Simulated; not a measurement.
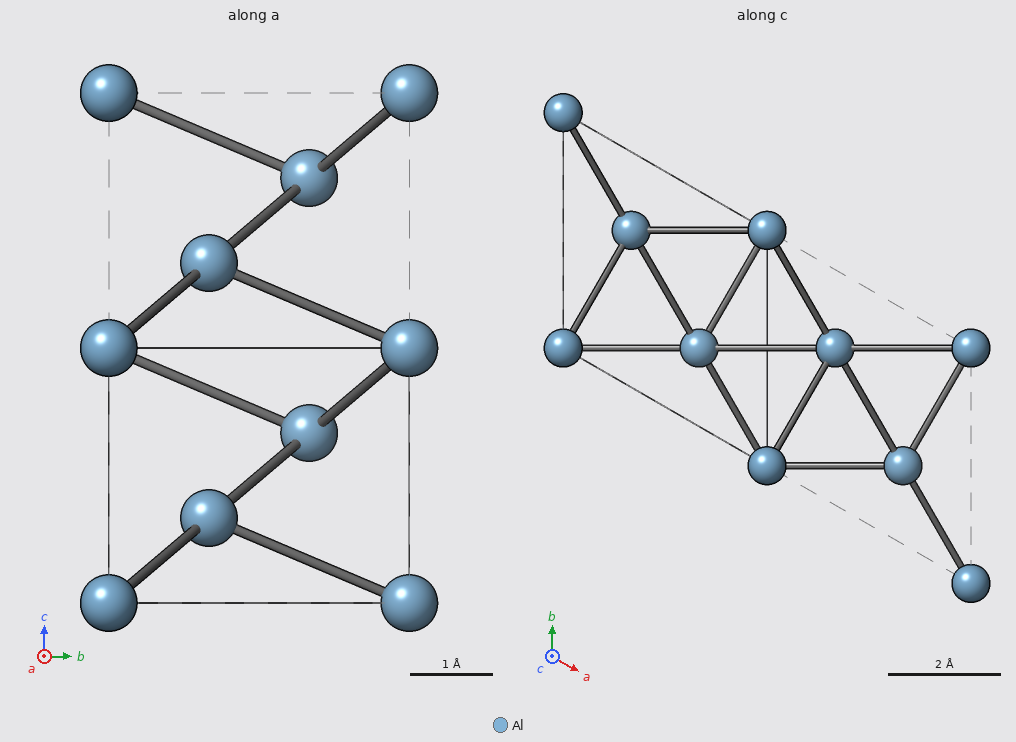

Structure drawing (ball-and-stick), viewed along the a axis and along the c axis. A block of 2×1×2 cells is shown, with one conventional unit cell in solid outline.

Al, space group R-3m (No. 166), a = 4.24 Å, b = 4.24 Å, c = 3.11 Å, α = 90.00°, β = 90.00°, γ = 120.00°.

Calculation details: DFT PBE, scalar-relativistic, plane waves, PAW; a 420 eV plane-wave basis, k-points about 0.11 Å⁻¹ apart, Gaussian smearing of 0.15 eV, no spin polarisation.

Classify it as metallic or gapped, with the value.

Answer. No gap: in this calculation bands cross the Fermi level.

Is the cell compressed or stretched against its equilibrium volume?

Answer. The computed pressure is 7.3 GPa (compressed: it would expand).

Origin of the cell: a structure listed in the Materials Project. The cell was then strained or its atoms displaced on purpose. A calculation with the program used it as input.

At this level of theory the cell isn't at rest (compressed, at 7 GPa), so its distances can differ from those at equilibrium, the more so the softer the solid.

Time and hardware: the PBE single point behind this took 4.2 s of wall time on one thread (processor not recorded). The program was a development build.
